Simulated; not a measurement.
System: GdInRh, space group Pnma (No. 62), 12 atoms in the cell.

```yaml
crystal:
  lattice:
    - [7.21819, 0.00000, 0.00247]
    - [0.00000, 4.23628, 0.00000]
    - [-0.00283, 0.00000, 8.41431]
  atoms:
    - { symbol: Gd, position: [0.03091, 0.00000, 0.67727] }
    - { symbol: Gd, position: [0.53092, 0.00000, 0.82273] }
    - { symbol: Gd, position: [0.96909, 0.50000, 0.32273] }
    - { symbol: Gd, position: [0.46908, 0.50000, 0.17727] }
    - { symbol: In, position: [0.14436, 0.00000, 0.06234] }
    - { symbol: In, position: [0.64436, 0.00000, 0.43766] }
    - { symbol: In, position: [0.85564, 0.50000, 0.93766] }
    - { symbol: In, position: [0.35564, 0.50000, 0.56234] }
    - { symbol: Rh, position: [0.26621, 0.00000, 0.37085] }
    - { symbol: Rh, position: [0.76621, 0.00000, 0.12915] }
    - { symbol: Rh, position: [0.73379, 0.50000, 0.62915] }
    - { symbol: Rh, position: [0.23379, 0.50000, 0.87085] }
```

Computed with an electronic-structure code: DFT PBEsol, scalar-relativistic, plane waves, PAW, spin-polarised, 4×4×2 k mesh, 420 eV cutoff, Gaussian smearing of 0.1 eV.

How will the Gd f shell be filled?

Counting eigenvalues over 0.6 as filled, Gd has 7 filled f states (f⁷), 7 up and 0 down; the eigenvalues sum to 7.1.

The run may have settled in a state above the lowest, so this need not be the ground state. The atoms aren't at rest in this cell (largest force 0.5 eV/Å), so the relaxed material can differ. The k mesh is coarse for this system. Spin-orbit coupling is left out, which matters for Gd. Open shells can settle in several states, and this one need not be the lowest.

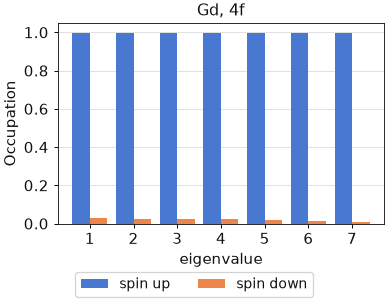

Eigenvalues of the local occupation matrix of the f shell (Löwdin-orthogonalised atomic projectors).

The PBEsol single point behind this (12 atoms in its input) took 30 s (wall time) on 8 threads of Arm Neoverse V1, with a peak memory of 2.1 GiB. The command was `dft run input.yaml --threads 8 --pin off --max-ram 14336MiB --backend cpu --events-out ev --progress --plain --runs-dir out`. The host was shared with other jobs. The program was a development build.
